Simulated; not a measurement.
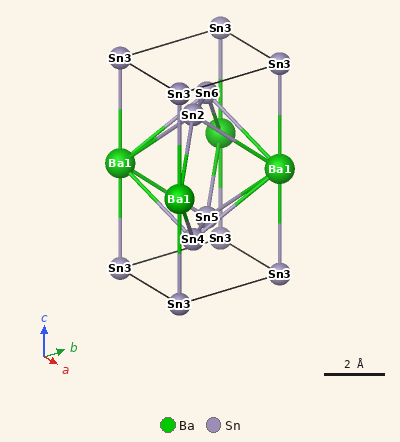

*The input geometry (ball-and-stick view of the cell of the calculation, seen slightly off an axis; atoms are numbered from 1 in the order of the input). An atom can appear more than once, as a periodic image.*

BaSn₅: band-structure calculation

BaSn₅ (P6/mmm, 6 atoms in the cell), computed with DFT r2SCAN, scalar-relativistic, plane waves, PAW, no spin polarisation.

The structure derives from a Materials Project entry. Figures and captions count atoms from 1; the log counts them from 0 in places.

**Log**
```
scf.n_extra_bands = 15 over 40 filled bands (N_el = 80.0): the run solves 55 bands
Engine: dft, x86_64-unknown-linux-gnu
Pseudopotentials: kind: paw
Pseudopotential: Ba, paw, valence charge 10, recommended cutoff 500 eV (meta_gga), Ba.paw
Pseudopotential: Sn, paw, valence charge 14, recommended cutoff 500 eV (meta_gga), Sn.paw
Functional definition: r2SCAN
  parameter k0 = 0.174
  parameter k1 = 0.065
  parameter a1 = 4.9479
  exchange = r2scan_x(k0 = k0, k1 = k1, a1 = a1)
  correlation = r2scan_c
Crystal: 6 atoms, lattice volume = 182.433 Å³
Basis set: ecut = 500 eV, 4611 PW (Γ), exchange–correlation on 160×160×216 points (64 copies of the dense FFT grid, shifted against one another)
Bands: 55, of which v1, the nominal top of the filled ones, is band 40 counted from 1 (39 counted from 0)
Symmetry: 24 space group operations
Space group: P6/mmm (ITA 191), of the structure as read, at distance tolerance 5.7e-5 Å
k-points: 76 of 864
Non-local potential: Ba, projectors of the file, l = 0: 3, l = 1: 2, l = 2: 2, l = 3: 2
Non-local potential: Sn, projectors of the file, l = 0: 2, l = 1: 2, l = 2: 2, l = 3: 2
PAW form: soft (Blöchl's): semilocal exchange-correlation on the pseudo side does not see the compensation charge
PAW frozen core: Ba, regenerated for the run's functional (the file was generated under x = pbe(κ = 0.804, μ = 0.2195149727645171), c = pbe(β = 0.06672455060314922))
PAW frozen core: Sn, regenerated for the run's functional (the file was generated under x = pbe(κ = 0.804, μ = 0.2195149727645171), c = pbe(β = 0.06672455060314922))
PAW one-centre angular grid: Ba, 302 points (default); XC on 160 Gauss nodes
PAW one-centre angular grid: Sn, 590 points (default); XC on 249 of its mesh's 2787 points in the sphere
Initial density: superposition of atomic densities (neutral atoms: chi_scale 0, normalization atom), corrected by the library's trained network
Initial wavefunctions: pseudopotential atomic-orbital guess
Functional: x = r2scan, c = r2scan; τ floored in thin density (d = 2e-4 eV/Å³)
SCF iter   1: F=—  HF=-36159.218647 eV  |F-HF|=—  |Δ(HF+E_count)|=         —  Δρ=4.91e-3  dr2=3.42e-2  dr2_τ=6.53e-3  ethr=1.77e-3  ⟨swp⟩=9.6  Hψ=21406  notcnv=0  defer=146
preconditioner: auto → Kerker (q_TF=auto, 2.378 Å⁻¹)  [metal: Δε(μ)=0.017 eV  Ē_g=20.411 eV  σ=0.100 eV  W_gap=0.09  n_scr=40 (ndim 8)  ℏωp=24.3 eV  f_vac=0.000  D(μ)=3.11/eV (n_scr^D=22)]
SCF iter   2: F=—  HF=-36159.305941 eV  |F-HF|=—  |Δ(HF+E_count)|=   8.73e-2  Δρ=2.54e-3  dr2=1.35e-2  dr2_τ=2.47e-4  ethr=4.27e-5  ⟨swp⟩=2.0  Hψ=8496  notcnv=0  defer=548
SCF iter   3: F=—  HF=-36159.306338 eV  |F-HF|=—  |Δ(HF+E_count)|=   3.97e-4  Δρ=8.51e-4  dr2=2.70e-3  dr2_τ=5.05e-5  ethr=1.69e-5  ⟨swp⟩=2.0  Hψ=5971  notcnv=0  defer=548
SCF iter   4: F=—  HF=-36159.306076 eV  |F-HF|=—  |Δ(HF+E_count)|=   2.62e-4  Δρ=2.82e-4  dr2=2.71e-4  dr2_τ=2.84e-6  ethr=3.37e-6  ⟨swp⟩=2.3  Hψ=6153  notcnv=0  defer=548
SCF iter   5: F=—  HF=-36159.306074 eV  |F-HF|=—  |Δ(HF+E_count)|=   1.95e-6  Δρ=8.36e-5  dr2=1.84e-5  dr2_τ=2.59e-7  ethr=3.39e-7  ⟨swp⟩=2.0  Hψ=6693  notcnv=0  defer=548
SCF iter   6: F=—  HF=-36159.306125 eV  |F-HF|=—  |Δ(HF+E_count)|=   5.09e-5  Δρ=2.04e-5  dr2=1.32e-6  dr2_τ=2.18e-8  ethr=2.30e-8  ⟨swp⟩=2.0  Hψ=6747  notcnv=0  defer=548
SCF iter   7: F=—  HF=-36159.306126 eV  |F-HF|=—  |Δ(HF+E_count)|=   6.55e-7  Δρ=8.52e-6  dr2=3.32e-7  dr2_τ=3.80e-9  ethr=1.65e-9  ⟨swp⟩=2.0  Hψ=6406  notcnv=0  defer=548
SCF iter   8: F=-36159.306126 eV  HF=-36159.306126 eV  |F-HF|=2.32e-8  |Δ(HF+E_count)|=   9.59e-8  Δρ=2.81e-6  dr2=6.25e-8  dr2_τ=3.80e-10  ethr=1.25e-10  ⟨swp⟩=17.9  Hψ=34807  notcnv=0
SCF 1 converged in 8 iterations: F = -36159.306126 eV  dr2 = 6.25e-8
  greatest PAW one-centre occupation: 0.991 electrons in one spin orbital (limit 2), on the Sn atom at site 2 (counted from 0), in its partial waves of l = 2
```

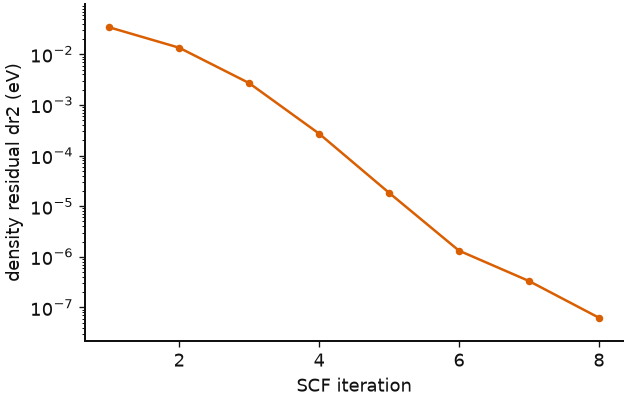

*Convergence of the self-consistent field: density residual dr2 against the SCF iteration.*

The residual falls at every step.

```
NSCF: frozen V_eff on 129 k-points
NSCF: frozen V_eff on 185 k-points
SCF converged after 8 iterations
Free energy (F): -36159.306126 eV
Harris-Foulkes:  -36159.306126 eV  (|F-HF|=2.32e-8)
Internal energy: -36159.290496 eV  (E = F + TS)
E sigma→0 (E₀):  -36159.298311 eV
Entropy (-TS):   -0.015629 eV (-2.605 meV/atom)
Fermi energy:    10.140915 eV
--- Per-component energies (eV) ---
  E_band       = -539.463583
  E_kinetic    = 1100.291825
  E_local      = -5469.364331  (includes V_loc(G=0)·N_el)
  E_nonlocal   = -109.010369
  E_hartree    = 3210.497085
  E_xc         = -2031.365829
  E_vxc        = -671.542230  (∫ρ·V_xc dr)
  E_paw        = -26045.943870  (= ΣΔE_a)
  E_vpaw       = -1851.637560  (= ΣTr[D̂ρ^β])
  E_aug_tail   = -0.000002  (compensation charges beyond the density's cutoff)
  E_vtau       = 40.792805  (kinetic-family band-sum trace: ∫τ·v_τ [+ j·A + Jᵃ·Aᵃ] dr)
  E_ewald      = -6818.142021
  E_core_change = 3.747015  (= ΣΔE_core)
  E_smearing   = -0.015629  (= −TS)
  E_closure    = 0.000000  (closes the sum)
  Σ components = -36159.306126   (vs F -36159.306126, Δ=0.00e0)
--- Forces (eV/Å), atoms counted from 1 ---
  atom   1  Ba    -0.00000000    -0.00000000     0.00000000
  atom   2  Sn     0.00000000    -0.00000000     0.00246452
  atom   3  Sn     0.00000000     0.00000000     0.00000000
  atom   4  Sn     0.00000000    -0.00000000    -0.00246452
  atom   5  Sn    -0.00000000     0.00000000    -0.00246452
  atom   6  Sn    -0.00000000     0.00000000     0.00246452
  max |Σ_I F_I| component: 4.63e-17 eV/Å
--- Stress (GPa, compression-positive) ---
        0.005278       0.000000      -0.000000
        0.000000       0.005278      -0.000000
       -0.000000      -0.000000      -0.019757
  P = ⅓ Tr σ = -0.0031 GPa (-0.031 kbar)
--- Band table (eV; the first three rows and the last of 76) ---
  k-point 0: bands = ["-19.1556", "-12.1752", "-12.1461", "-12.1461", "-12.0737", "-12.0737", "-12.0733", "-12.0733", "-12.0595", "-12.0595", "-12.0501", "-12.0146", "-12.0057", "-12.0057", "-11.9864", "-11.9864", "-11.9788", "-11.9788", "-11.9681", "-11.9681", "-11.9361", "-11.9335", "-11.9335", "-11.8854", "-11.8854", "-11.7889", "-4.0854", "-3.9803", "-3.9803", "-1.1067", "1.8946", "4.2344", "4.6342", "6.8673", "7.2685", "7.2909", "7.2909", "8.2460", "8.2460", "9.1488", "9.1488", "10.1521", "10.5287", "10.7140", "10.7140", "12.5789", "12.5789", "12.8383", "13.7185", "15.5085", "15.5085", "16.7621", "16.7621", "17.1993", "17.4790"]
  k-point 1: bands = ["-19.1555", "-12.1737", "-12.1459", "-12.1459", "-12.0737", "-12.0737", "-12.0734", "-12.0734", "-12.0596", "-12.0596", "-12.0484", "-12.0150", "-12.0054", "-12.0054", "-11.9860", "-11.9860", "-11.9786", "-11.9786", "-11.9687", "-11.9687", "-11.9377", "-11.9339", "-11.9339", "-11.8857", "-11.8857", "-11.7907", "-4.0966", "-3.9800", "-3.9800", "-1.0367", "1.7174", "4.3787", "4.6664", "7.0874", "7.0882", "7.3506", "7.3506", "8.1802", "8.1802", "8.9829", "8.9829", "9.9667", "10.5082", "10.9418", "10.9418", "12.7948", "12.8542", "12.8542", "13.8477", "14.8149", "14.8149", "16.5764", "17.3587", "17.3587", "17.4011"]
  k-point 2: bands = ["-19.1553", "-12.1706", "-12.1454", "-12.1454", "-12.0736", "-12.0736", "-12.0735", "-12.0735", "-12.0596", "-12.0596", "-12.0450", "-12.0159", "-12.0046", "-12.0046", "-11.9850", "-11.9850", "-11.9783", "-11.9783", "-11.9699", "-11.9699", "-11.9409", "-11.9345", "-11.9345", "-11.8862", "-11.8862", "-11.7942", "-4.1184", "-3.9795", "-3.9795", "-0.8806", "1.3863", "4.6354", "4.7381", "6.7790", "7.5034", "7.5034", "7.6674", "8.0655", "8.0655", "8.6484", "8.6484", "9.1229", "11.2902", "11.5065", "11.5065", "11.7634", "13.4737", "13.4737", "13.7993", "13.7993", "15.2092", "15.2748", "16.5968", "16.5968", "17.8313"]
  k-point 75: bands = ["-19.1524", "-12.1576", "-12.1552", "-12.1552", "-12.1417", "-12.1000", "-12.0961", "-12.0961", "-12.0527", "-12.0527", "-12.0312", "-12.0312", "-12.0221", "-12.0221", "-11.9956", "-11.9782", "-11.9732", "-11.9664", "-11.9664", "-11.9318", "-11.9318", "-11.8959", "-11.8864", "-11.8771", "-11.8282", "-11.8282", "-4.0568", "-4.0568", "-4.0423", "1.2231", "1.2231", "2.2531", "3.2104", "3.2104", "6.1987", "8.6869", "8.6869", "8.7801", "9.4998", "9.4998", "10.7640", "10.7640", "10.8748", "12.6671", "12.6671", "14.6901", "14.6901", "14.9058", "15.1638", "15.2824", "15.2824", "15.3361", "15.3361", "15.7575", "16.6023"]
--- Löwdin populations: 6 sites ---
  site symbol       q [e]
     0     Ba      8.2660
     1     Sn     14.2630
     2     Sn     14.1857
     3     Sn     14.2630
     4     Sn     14.2630
     5     Sn     14.2630
  spilling = 0.006202 (of n_electrons = 80.000000)
--- Bader charges: 6 sites ---
  site symbol  charge [e]  shift [e]
     0     Ba      1.2500     0.0000
     1     Sn     -0.2727     0.0000
     2     Sn     -0.1591     0.0000
     3     Sn     -0.2727     0.0000
     4     Sn     -0.2727     0.0000
     5     Sn     -0.2727     0.0000
  estimated error of the sums over rays = 2.6e-4 e
```

**File bader_charges.tsv**
```
# site	symbol	x_ang	y_ang	z_ang	partial_charge_e	electrons	volume_ang3	relative_density_drop	shared_charge_e	partial_wave_shift_e
# quadrature_error_electrons = 2.6e-4
0	Ba	0.0000	0.0000	3.6231	1.24996	54.75004	28.90	-	1.24996	0.00000
1	Sn	2.6959	1.5565	5.7678	-0.27272	50.27272	31.21	-	-0.27272	0.00000
2	Sn	0.0000	0.0000	0.0000	-0.15907	50.15907	28.69	-	-0.15907	0.00000
3	Sn	2.6959	1.5565	1.4785	-0.27272	50.27272	31.21	-	-0.27272	0.00000
4	Sn	0.0000	3.1129	1.4785	-0.27273	50.27273	31.21	-	-0.27273	0.00000
5	Sn	0.0000	3.1129	5.7678	-0.27272	50.27272	31.21	-	-0.27272	0.00000
```

**File populations.tsv**
```
# site	symbol	l	j	q
# orbitals = lowdin
# n_electrons = 80.000000
# spilling = 0.006202
0	Ba	0_5S	-	1.956948
0	Ba	0_6S	-	0.346167
0	Ba	1_5P	-	5.962884
1	Sn	0_5S	-	1.602109
1	Sn	1_5P	-	2.666811
1	Sn	2_4D	-	9.994107
2	Sn	0_5S	-	1.751622
2	Sn	1_5P	-	2.437876
2	Sn	2_4D	-	9.996205
3	Sn	0_5S	-	1.602109
3	Sn	1_5P	-	2.666811
3	Sn	2_4D	-	9.994107
4	Sn	0_5S	-	1.602109
4	Sn	1_5P	-	2.666811
4	Sn	2_4D	-	9.994107
5	Sn	0_5S	-	1.602109
5	Sn	1_5P	-	2.666811
5	Sn	2_4D	-	9.994107
```

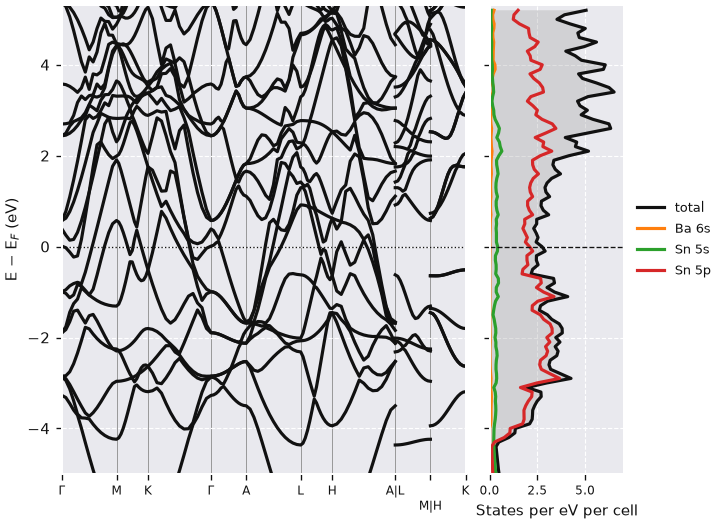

*Band structure along Γ–M–K–Γ–A–L–H–A|L–M|H–K and density of states (projected on Löwdin-orthogonalised atomic shells), with energies from the Fermi level.*

Bands cross the Fermi level: a metal at this level of theory.

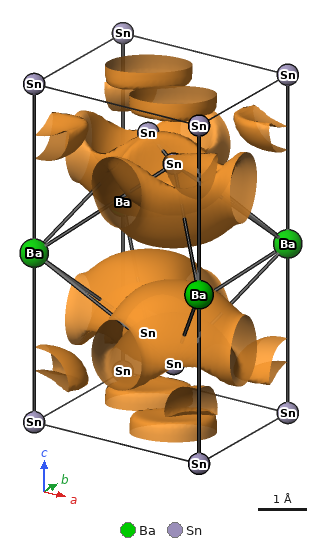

*Isosurface of the electron localisation function at 0.4 (orange), seen slightly off an axis. Core shells and regions of very low density are left out. Sticks mark near contacts. The outline is the cell set on symmetry axes.*

Values along some short contacts: Sn–Sn (2.96 Å): the ELF peaks at about 0.65 between the atoms. Ba–Sn (3.62 Å): the ELF peaks at about 0.55 in the valence shell of Sn, 1.4 Å from its nucleus, and drops to about 0.10 between the two atoms, which marks ionic bonding with no shared pair. The fields are those of the smooth PAW valence density.

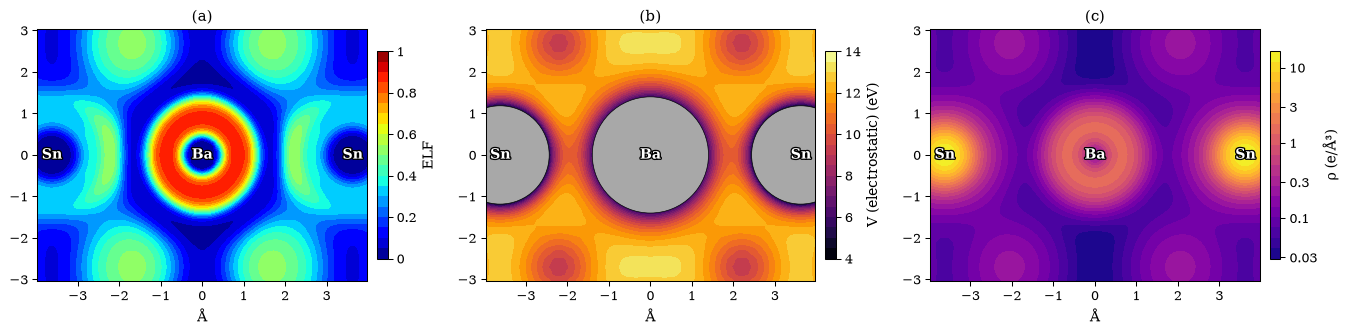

*(a) ELF; (b) electrostatic potential (local pseudopotential plus Hartree) felt by an electron; (c) valence electron density on the (11̄0) plane of the conventional cell. Grey discs, where drawn, cover atomic cores.*

The section cuts through Ba and Sn sites. Ba–Sn (3.62 Å): the density is about 0.1 e/Å³ at the midpoint; the ELF peaks at about 0.55 in the valence shell of Sn, 1.4 Å from its nucleus, and drops to about 0.10 between the two atoms, which marks ionic bonding with no shared pair. Away from the nuclei the density in this plane falls to 0.03 e/Å³ at its lowest. The strong features right at Ba lie inside the PAW spheres (semicore, d or f shells) and say nothing about bonding. Outside the cores the potential energy rises away from the atoms and is highest about 2.5 Å from the nearest atoms; outside the discs it spans about 9 eV, and its zero is arbitrary.

This output came from the following input.

**Input**
```yaml
crystal:
  lattice:
    - [5.391762333, 0.0, 0.0]
    - [-2.6958811665, 4.6694031515, 0.0]
    - [0.0, 0.0, 7.2462273446]
  atoms:
    - { symbol: Ba, position: [0.0, 0.0, 0.5] }
    - { symbol: Sn, position: [0.6666666667, 0.3333333333, 0.7959665285] }
    - { symbol: Sn, position: [0.0, 0.0, 0.0] }
    - { symbol: Sn, position: [0.6666666667, 0.3333333333, 0.2040334715] }
    - { symbol: Sn, position: [0.3333333333, 0.6666666667, 0.2040334715] }
    - { symbol: Sn, position: [0.3333333333, 0.6666666667, 0.7959665285] }
basis:
  ecutwfc: 500
kpoints:
  mp_grid: { grid: [12, 12, 6] }
  band_path:
    path:
      - [[0.0, 0.0, 0.0], [0.5, 0.0, 0.0], [0.33333333, 0.33333333, 0.0], [0.0, 0.0, 0.0], [0.0, 0.0, 0.5], [0.5, 0.0, 0.5], [0.33333333, 0.33333333, 0.5], [0.0, 0.0, 0.5]]
      - [[0.5, 0.0, 0.5], [0.5, 0.0, 0.0]]
      - [[0.33333333, 0.33333333, 0.5], [0.33333333, 0.33333333, 0.0]]
    npoints: 14
hamiltonian:
  xc: r2scan
scf:
  occupations: { method: gaussian, width: 0.1 }
  n_extra_bands: 15
output:
  forces: true
  stress: true
  eigenvalues: true
  populations: true
  dos: { projected: true, de: 0.02, nscf_kmesh: { grid: [18, 18, 9] } }
  bader: true
  write_density: true
  write_potential: true
  elf: true
  volumetric_format: npy
```

Run as:
```bash
dft run input.yaml --threads 2 --pin off --max-ram 5120MiB --backend cpu --events-out ev --progress --plain --runs-dir out
```

**Key numbers**

| quantity | value |
| --- | --- |
| outcome | converged |
| space group (tolerance 0.01 Å) | P6/mmm (191) |
| electrons treated | 80 |
| free energy | −36159.3061 eV |
| Fermi energy | 10.141 eV |
| gap on the k-point mesh | none (metallic) |
| pressure | 0.00 GPa |
| largest force (length of the vector) | 0.002 eV/Å |
| hardware | 2 threads of AMD EPYC (Zen 3), 189 GiB of memory available, shared host |
| wall time | 5.4 min (CPU time 10 min) |
| peak memory | 1.8 GiB |
